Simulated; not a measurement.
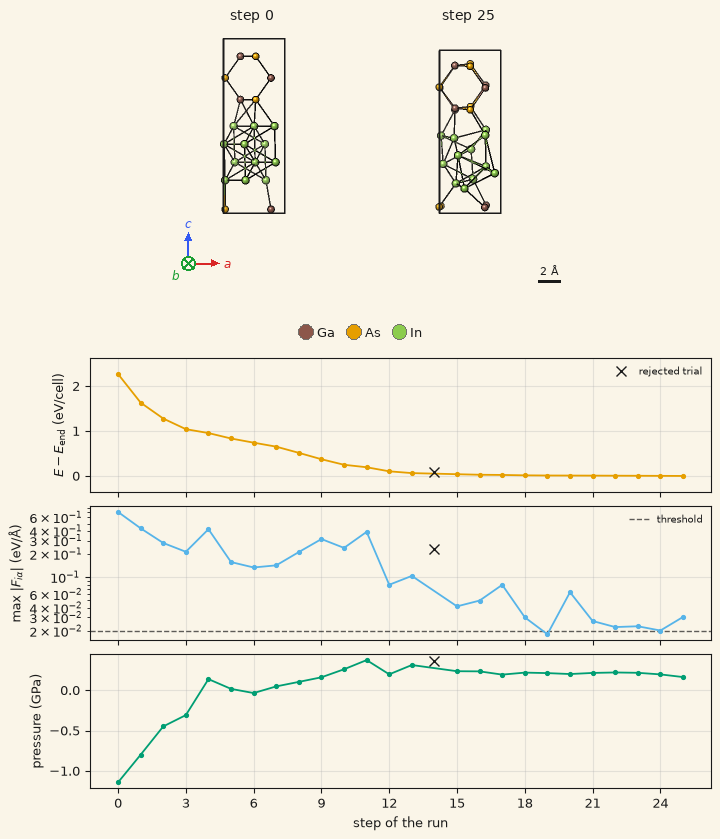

First and last geometry of a relaxation of an interface cell of composition In3Ga2As2, with the history of the run. The picture is a ball-and-stick view of the cell of the calculation (origin shifted), seen along the b axis.

Case: film shifted by (0, 0) in the plane.

All numbers below come from DFT LDA, scalar-relativistic, plane waves, PAW. (plane-wave cutoff 420 eV; k-point mesh 6 × 5 × 2; occupations gaussian; smearing width 0.1 eV; no spin polarisation; cell relaxed at fixed a, b, gamma, alpha, beta; force threshold 0.02 eV/Å; at most 70 steps)

**Read the history and describe the run.**

The run was cut off at its time limit before the relaxation converged, so the last structure is only a point on the way. After 24 accepted moves (25 points after the start) the energy has fallen by 2.269 eV per cell of the calculation. Largest force component: 0.71 eV/Å at the start, 0.03 eV/Å at the end. The pressure goes from −1.14 to 0.16 GPa. The line search rejected the trial step at point 14 of the run, counted from 0. An In atom moves most relative to the cell: 1.76 Å roughly along [2 1 0]. By element the largest moves are In 1.76 Å, Ga 0.41 Å, As 0.33 Å. The drawn cell changes as follows: a unchanged at 5.603 Å, b unchanged at 7.924 Å, c 16.006 → 14.944 Å (−6.6 %); the volume changes by −6.6 %. Near-neighbour distances that change, for instance: In–In 5.621 → 3.609 Å, In–In 5.526 → 3.556 Å, In–In 3.323 → 5.244 Å, In–In 3.235 → 5.034 Å. New near contacts form: Ga–In (4.36 → 2.78 Å). Bond angles that change, for instance: In–In–In 180.0° → 95.9°, In–In–In 180.0° → 103.2°, In–In–In 91.3° → 153.3°.

Cost: the LDA cell relaxation behind this (28 atoms in its input) was stopped at its time limit after 85 min of wall time on 8 threads of AMD EPYC (Zen 3), with a peak memory of 7.8 GiB. Launch command: `dft run input.yaml --threads 8 --pin off --max-ram 20480MiB --backend cpu --events-out ev --progress --plain --runs-dir out`. The host was shared with other jobs. The program was a development build.
